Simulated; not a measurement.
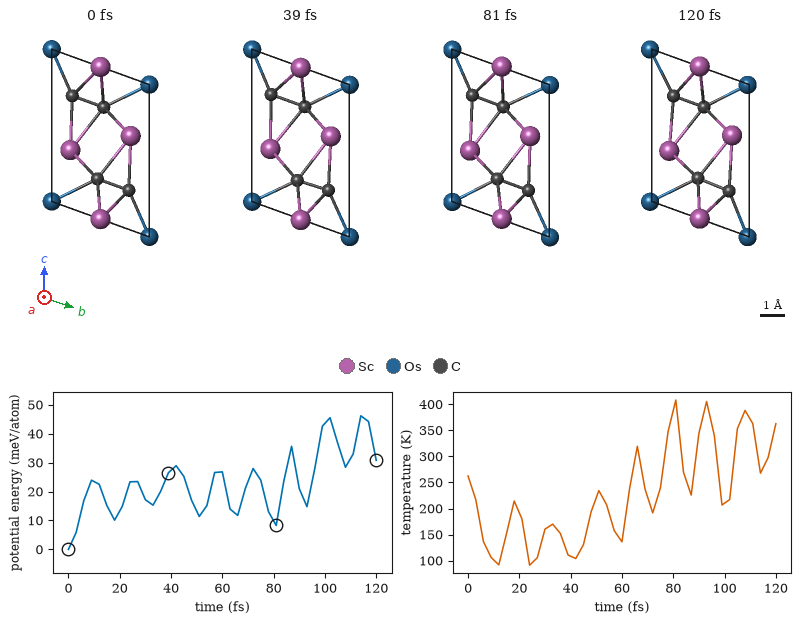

A Born-Oppenheimer molecular dynamics run of an 8-atom cell of Sc3OsC4 (set up in Immm), 120 fs long. Frames and the history of the run. The picture is a ball-and-stick view of the reduced simulation cell, seen along the a axis. Bonds to atoms that aren't drawn are left out. Lengths and directions refer to the drawn axes.

Theory: DFT, PAW plane waves, PBEsol. Set-up: plane-wave cutoff 420 eV; k-point mesh 4 × 5 × 5; Fermi-Dirac smearing 0.3 eV; Langevin thermostat (NVT); set temperature 300 K; time step 3 fs.

What do the frames and curves show?

Root-mean-square distances from the starting positions over the second half, with the common drift of all atoms taken out: C 0.06 Å, Sc 0.05 Å, Os 0.04 Å. The run lasts only 120 fs, too short to tell vibration from diffusion. The mean temperature in the second half is 293 K (standard deviation 75 K). The potential energy is still drifting at the end, so the run hasn't reached equilibrium. The potential energy in the second half lies on average 27.5 meV per atom above the first frame. The settings are unsound, so the numbers of this run aren't to be trusted.

Cost: 9.6 min on 2 threads of Arm Neoverse N1 (shared host), peak memory 0.6 GiB.
